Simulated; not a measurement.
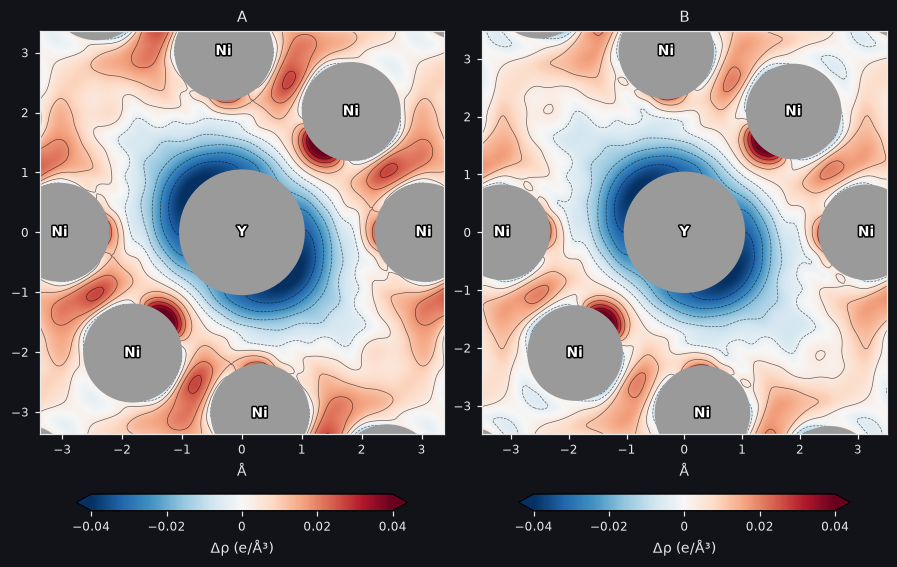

YNi5: deformation density on the (111) plane of the conventional cell at two volumes, with the same fractional coordinates and one colour scale. Grey discs cover the cores. Panel A has 90 % of the volume of panel B.

Space group P6/mmm; spin-polarised.

Computed with an electronic-structure code, DFT PBEsol, scalar-relativistic, plane waves, PAW.

> What changes between the database cell and the scaled one?

From B to A, Ni–Ni goes from 2.44 to 2.35 Å, and Δρ at its midpoint from +0.02 to +0.03 e/Å³.
From B to A, Ni–Y goes from 2.82 to 2.72 Å, and Δρ at its midpoint stays at about zero.
The pressure is −7 GPa in B and 11 GPa in A.
The rearranged charge is 0.11 e an atom in B and 0.12 e in A.
The net moment is 1.50 μB a cell in B and 0.72 μB in A.

Run times: 50 s (base cell) and 51 s (scaled cell), on 2 threads of Arm Neoverse V2 (shared host).
